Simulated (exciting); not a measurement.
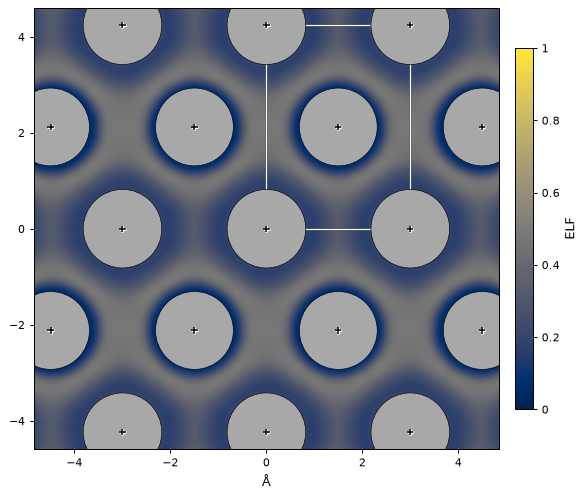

The electron localisation function on a plane through atoms (crosses mark nuclei in the plane; grey discs cover the cores).

Level of theory: Kohn-Sham DFT of a periodic cell, PBEsol, all-electron LAPW+lo, shipped species files in exciting sodium.

Candidates:
A. PtS₂, a = 3.54 Å, b = 3.54 Å, c = 5.04 Å, α = 90.00°, β = 90.00°, γ = 120.00°. Space group P-3m1; not relaxed (largest force 1.0 eV/Å).
B. Al, a = 2.72 Å, b = 2.72 Å, c = 2.72 Å, α = 90.00°, β = 90.00°, γ = 90.00°. Space group Pm-3m; a generated structure, not necessarily the stable one.
C. AlCu, a = 3.00 Å, b = 3.00 Å, c = 3.00 Å, α = 90.00°, β = 90.00°, γ = 90.00°. Space group Pm-3m; a cell that goes back to a database of computed crystals (as listed there, or changed since), not necessarily the ambient phase.

> Which system is this?

Candidate C: AlCu on the (011) plane of the conventional cell, which holds Cu and Al. Al–Cu (2.60 Å): the ELF is about 0.40 at the midpoint.

Run times: 3 timed runs behind this (PBEsol single point) took 17 to 96 s of wall time each, on one thread of AMD EPYC 7R43 (Zen 3) or Arm Neoverse V1. Launch command: `OMP_NUM_THREADS=1 exciting_smp`. The hosts were shared with other jobs, which can slow a run.
